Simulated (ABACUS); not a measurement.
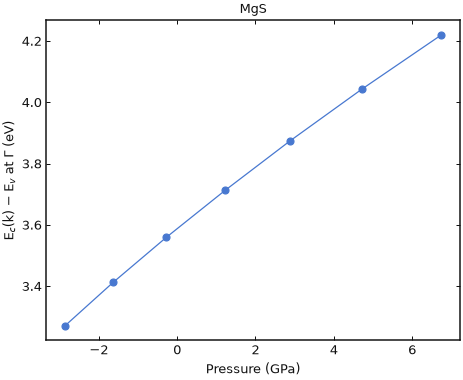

Lowest conduction level at Γ, counted from the valence-band top at Γ.

System: rocksalt MgS, space group Fm-3m (No. 225), 2 atoms in the primitive cell. The cell is scaled uniformly. Level of theory: PBE, PseudoDojo NC SR 0.4.1 PBE standard, no spin polarisation, no spin-orbit coupling, 9×9×9 k mesh, 1143 eV cutoff; code ABACUS.

Q: How does this level move from −2.9 GPa to 6.7 GPa?

A: Γ rises by 0.95 eV.

Q: What is the pressure coefficient?

A: A straight line through the points has a slope of +99 at Γ (meV per GPa).

The values:
```
pressure  Γ (eV)  volume (Å³/atom)
−2.9 GPa    3.27             18.67
−1.6 GPa    3.41             18.31
−0.3 GPa    3.56             17.96
 1.2 GPa    3.71             17.61
 2.9 GPa    3.87             17.26
 4.7 GPa    4.04             16.91
 6.7 GPa    4.22             16.55
```

The smallest gap over all k points computed is 2.78, 2.83, 2.87, 2.92, 2.96, 3.00 and 3.05 eV in turn; it lies up to 1.17 eV under the lowest value plotted. LDA, GGA and most meta-GGA functionals understate gaps. A mesh with an odd division misses points of the zone boundary, where a smaller gap can lie.

Time and hardware: 7 timed runs behind this (PBE equation of state; inputs of 2 atoms) needed 3.6 to 4.4 s of wall time each (median 4.3 s), on 4 MPI ranks of Intel Xeon Gold 6455B (Sapphire Rapids). Launch command: `OMP_NUM_THREADS=1 mpirun -np 4 abacus > log`. The hosts were shared, so the times are rough.
